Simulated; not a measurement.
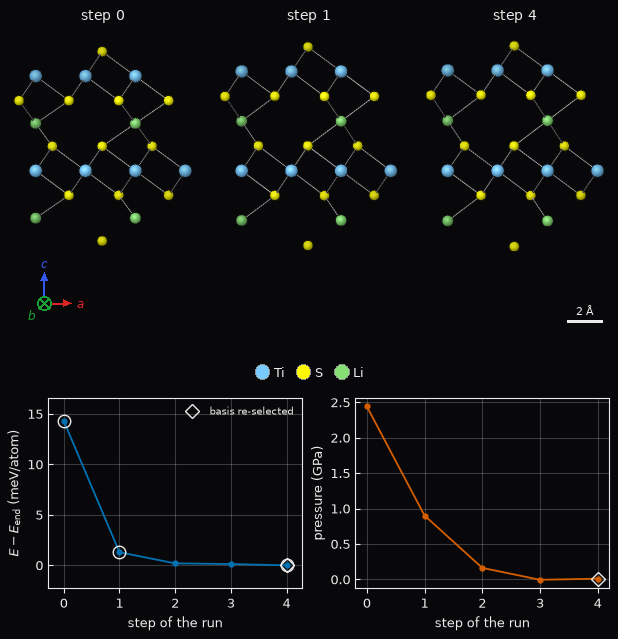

Frames of a relaxation of crystalline LiTi₄S₈ (set up in P-3m1) (coarse preliminary run), marked on the history of the run. Style: ball-and-stick. Shown: the atoms within 5.8 Å of the atom that moves most (axes of the cell of the calculation), along the b axis.

Case: 1 Li put on empty site 1 of 4 host cells, relaxed.

Method: DFT PBE+D3(BJ), scalar-relativistic, plane waves, PAW.

Input
```yaml
crystal:
  lattice:
    - [6.7178975619, 0.0, 0.0]
    - [-3.358948781, 5.8178699487, 0.0]
    - [0.0, 0.0, 5.523680328]
  atoms:
    - { symbol: Ti, position: [0.0, 0.0, 0.0] }
    - { symbol: Ti, position: [0.0, 0.5, 0.0] }
    - { symbol: Ti, position: [0.5, 0.0, 0.0] }
    - { symbol: Ti, position: [0.5, 0.5, 0.0] }
    - { symbol: S, position: [0.1666666667, 0.3333333333, 0.2587653564] }
    - { symbol: S, position: [0.1666666667, 0.8333333333, 0.2587653564] }
    - { symbol: S, position: [0.6666666667, 0.3333333333, 0.2587653564] }
    - { symbol: S, position: [0.6666666667, 0.8333333333, 0.2587653564] }
    - { symbol: S, position: [0.3333333333, 0.1666666667, 0.7412346436] }
    - { symbol: S, position: [0.3333333333, 0.6666666667, 0.7412346436] }
    - { symbol: S, position: [0.8333333333, 0.1666666667, 0.7412346436] }
    - { symbol: S, position: [0.8333333333, 0.6666666667, 0.7412346436] }
    - { symbol: Li, position: [0.0, 0.0, 0.5] }
basis:
  ecutwfc: 420
kpoints:
  mp_grid: { grid: [3, 3, 4] }
hamiltonian:
  xc: pbe
  dispersion: d3bj
scf:
  occupations: { method: gaussian, width: 0.1 }
output:
  forces: true
  stress: true
  eigenvalues: true
relax:
  adjacent_minimum: "off"
  f_tol: 0.0325
  max_steps: 70
  cell: { stress_tol: 0.24 }
```

Launched with:
```bash
dft run input.yaml --threads 2 --pin off --max-ram 5120MiB --backend cpu --events-out ev --progress --plain --runs-dir out
```

Describe the path.

Answer. The largest moves relative to the cell, 0.084 Å, are those of S7 and S10. S7 goes along −c. Li and Ti stay in place. Cell: a = b 6.718 → 6.728 Å (+0.2 %), c 5.524 → 5.854 Å (+6.0 %). Volume +6.3 %. Some distances before and after: Ti1–Li13 2.762 → 2.927 Å, S11–Li13 2.353 → 2.453 Å, Ti1–S11 2.409 → 2.432 Å, Ti2–S11 2.409 → 2.416 Å. Among the angles between lasting bonds that change: S5–Li13–S6 91.1° → 87.3°, S5–Li13–S9 88.9° → 92.7°, Ti1–S8–Li13 70.9° → 73.6°. The space group stays P-3m1 (No. 164). Over 3 accepted moves (4 points after the start) the energy falls by 14.3 meV per atom. The largest force component goes from 0.3 to 0.0033 eV/Å. Pressure: 2.44 GPa at the start and 0.01 GPa at the end. The SCF was repeated once at an unchanged geometry on a basis and grid sized afresh for the cell, which shifted the energy by 0.1 meV per atom at most. Cost: 12 s on 2 threads of Intel(R) Xeon(R) 6975P-C (Granite Rapids), with other jobs on the host, peak memory 0.67 GiB. Energy changes below include the shifts from bases selected anew. From step 0 to 1: S atoms move most (0.07 Å), volume +4.2 %, energy −13.0 meV per atom. From step 1 to 4: S atoms move most (0.02 Å), volume +2.0 %, energy −1.3 meV per atom.

```tsv
step	E − E(0), meV/atom	largest force component, eV/Å	pressure, GPa	volume, Å³/atom	note
0	0.00	0.3007	2.44	16.607	
1	-13.01	0.0940	0.90	17.301	
2	-14.11	0.0523	0.16	17.612	
3	-14.18	0.0032	0.00	17.654	
4	-14.31	0.0033	0.01	17.654	same geometry, new basis
```
